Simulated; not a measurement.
## Energy of SnS along a strain of the cell

System: SnS (4 atoms in the cell).
Method: DFT LDA, scalar-relativistic, plane waves, PAW, no spin polarisation.

The 5 runs differ only in the geometry, by a strain of the cell at fixed fractional positions. Against run 3, the strain is εxx = η and εyy = η. The structure derives from an entry of the Crystallography Open Database.

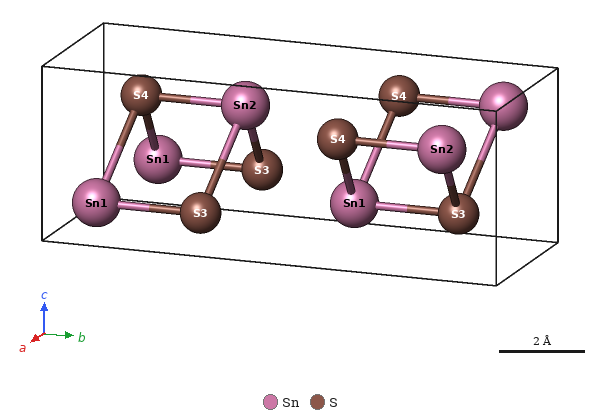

Figure 1. The structure of run 3 (ball-and-stick view of the cell 2 times as large as that of the calculation, set on its symmetry axes, seen slightly off an axis; atoms are numbered from 1 in the order of the input).

**Input of run 3**
```yaml
crystal:
  lattice:
    - [2.074, -5.74, 0.0]
    - [2.074, 5.74, 0.0]
    - [0.0, 0.0, 4.281425]
  atoms:
    - { symbol: Sn, position: [0.88, 0.12, 0.25] }
    - { symbol: Sn, position: [0.12, 0.88, 0.75] }
    - { symbol: S, position: [0.651, 0.349, 0.25] }
    - { symbol: S, position: [0.349, 0.651, 0.75] }
basis:
  ecutwfc: 420
kpoints:
  mp_grid: { grid: [8, 8, 8] }
hamiltonian:
  xc: lda
scf:
  occupations: { method: gaussian, width: 0.05 }
output:
  forces: true
  stress: true
  eigenvalues: true
```

Command:
```bash
dft run input.yaml --threads 1 --pin off --max-ram 2560MiB --backend cpu --events-out ev --progress --plain --runs-dir out
```

Lattice vectors (Å) and fractional positions of run 3:
```
   2.074000   -5.740000    0.000000
   2.074000    5.740000    0.000000
   0.000000    0.000000    4.281425
Sn  0.880000  0.120000  0.250000
Sn  0.120000  0.880000  0.750000
S   0.651000  0.349000  0.250000
S   0.349000  0.651000  0.750000
```

Run 4 differs from it as follows:
```diff
-    - [2.074, -5.74, 0.0]
-    - [2.074, 5.74, 0.0]
+    - [2.12585, -5.8835, 0.0]
+    - [2.12585, 5.8835, 0.0]
```

**Results, with one run withheld**

| run | strain parameter η (%) | free energy per atom, from the lowest run given (meV) | pressure (GPa) | gap on the mesh (eV) |
| --- | --- | --- | --- | --- |
| 1 | −5.0000 | 0.00 | −1.20 | 0.80 |
| 2 | −2.5000 | 8.67 | −4.31 | 0.89 |
| 3 | 0.0000 | 44.68 | −6.66 | 0.90 |
| 4 | 2.5000 | ? | ? | ? |
| 5 | 5.0000 | 178.75 | −9.70 | 0.77 |

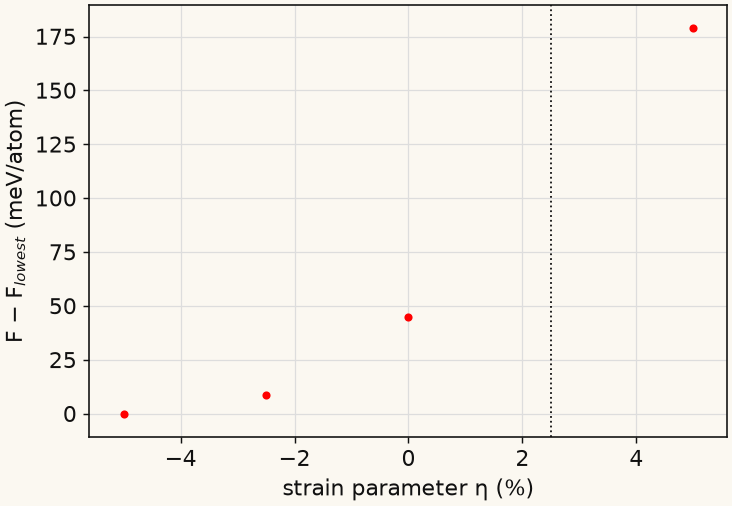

Figure 2. Free energy per atom of the runs given; the dotted line marks run 4.

What should run 4 give?

A quadratic polynomial in the coordinate, fitted to the 4 runs given, misses them by at most 1.45 meV per atom. With x = η + 0.6250, it reads F = 33.086 + 15.667 x + 1.8241 x² (meV per atom). At run 4 it gives 99.86 meV per atom, and the run itself gives 102.81. The fit has its minimum at η = −4.9194 %. The gap on the mesh lies between 0.77 eV (run 5) and 0.90 eV (run 3); run 4 has 0.87 eV. These are gaps of this functional on this mesh, which can miss the band edges; they aren't the measured gap.

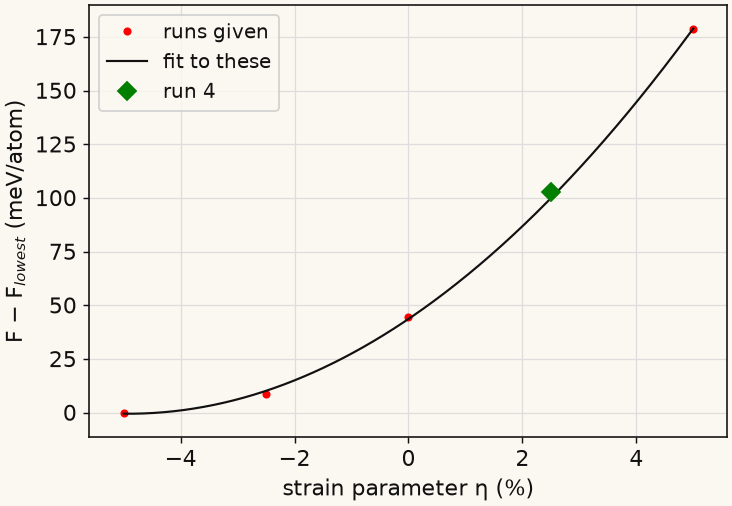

Figure 3. The fit and the withheld run.

**Output, shortened to warnings, some set-up lines, iterations and results (run 4)**
```
Basis set: ecut = 420 eV, 2095 PW (Γ)
Symmetry: 8 space group operations
k-points: 105 of 512
Initial density: superposition of atomic densities (neutral atoms: chi_scale 0, normalization atom), corrected by the library's trained network
[...]
SCF iter   1: F=—  HF=-13499.491638 eV  |F-HF|=—  |Δ(HF+E_count)|=         —  Δρ=6.61e-3  dr2=7.18e-2  ethr=1.77e-3  ⟨swp⟩=6.5  Hψ=12090  notcnv=0
SCF iter   2: F=—  HF=-13499.470377 eV  |F-HF|=—  |Δ(HF+E_count)|=   2.13e-2  Δρ=2.66e-3  dr2=4.43e-3  ethr=1.79e-4  ⟨swp⟩=2.1  Hψ=3918  notcnv=0
SCF iter   3: F=—  HF=-13499.468639 eV  |F-HF|=—  |Δ(HF+E_count)|=   1.74e-3  Δρ=8.86e-4  dr2=7.33e-4  ethr=1.11e-5  ⟨swp⟩=2.1  Hψ=3656  notcnv=0
SCF iter   4: F=—  HF=-13499.468420 eV  |F-HF|=—  |Δ(HF+E_count)|=   2.19e-4  Δρ=2.07e-4  dr2=3.37e-5  ethr=1.83e-6  ⟨swp⟩=2.1  Hψ=3085  notcnv=0
SCF iter   5: F=—  HF=-13499.468416 eV  |F-HF|=—  |Δ(HF+E_count)|=   4.51e-6  Δρ=2.82e-5  dr2=8.49e-7  ethr=8.43e-8  ⟨swp⟩=2.0  Hψ=3469  notcnv=0
SCF iter   6: F=-13499.468416 eV  HF=-13499.468416 eV  |F-HF|=4.04e-8  |Δ(HF+E_count)|=   1.62e-7  Δρ=6.89e-6  dr2=8.05e-8  ethr=2.50e-10  ⟨swp⟩=7.5  Hψ=12745  notcnv=0
SCF 1 converged in 6 iterations: F = -13499.468416 eV  dr2 = 8.05e-8
SCF converged after 6 iterations
Free energy (F): -13499.468416 eV
Harris-Foulkes:  -13499.468416 eV  (|F-HF|=4.04e-8)
Internal energy: -13499.468416 eV  (E = F + TS)
E sigma→0 (E₀):  -13499.468416 eV
Fermi energy:    6.722225 eV
--- Per-component energies (eV) ---
  E_band       = -259.924853
  E_kinetic    = 578.960696
  E_local      = -2294.003332  (includes V_loc(G=0)·N_el)
  E_nonlocal   = 1.756050
  E_hartree    = 1266.413603
  E_xc         = -948.201418
  E_vxc        = -369.074173  (∫ρ·V_xc dr)
  E_paw        = -9120.612079  (= ΣΔE_a)
  E_vpaw       = -710.392818  (= ΣTr[D̂ρ^β])
  E_aug_tail   = 0.000002  (compensation charges beyond the density's cutoff)
  E_ewald      = -2984.938130
  E_core_change = 1.156192  (= ΣΔE_core)
  E_smearing   = -0.000000  (= −TS)
  E_closure    = 0.000000  (closes the sum)
  Σ components = -13499.468416   (vs F -13499.468416, Δ=0.00e0)
--- Forces (eV/Å), atoms counted from 1 ---
  atom   1  Sn     0.00000000     0.89784985     0.00000000
  atom   2  Sn     0.00000000    -0.89784985    -0.00000000
  atom   3  S      0.00000000    -0.37271076    -0.00000000
  atom   4  S      0.00000000     0.37271076     0.00000000
  max |Σ_I F_I| component: 5.55e-17 eV/Å
--- Stress (GPa, compression-positive) ---
       -8.682349       0.000000       0.000000
        0.000000      -7.923576      -0.000000
        0.000000      -0.000000      -8.654467
  P = ⅓ Tr σ = -8.4201 GPa (-84.201 kbar)
```

Time and hardware: 5 timed runs behind this (LDA single point; inputs of 4 atoms) took 15 to 26 s of wall time each (median 18 s), on one thread of Intel Xeon at 2.7 GHz. The hosts were shared, and the program was a development build.
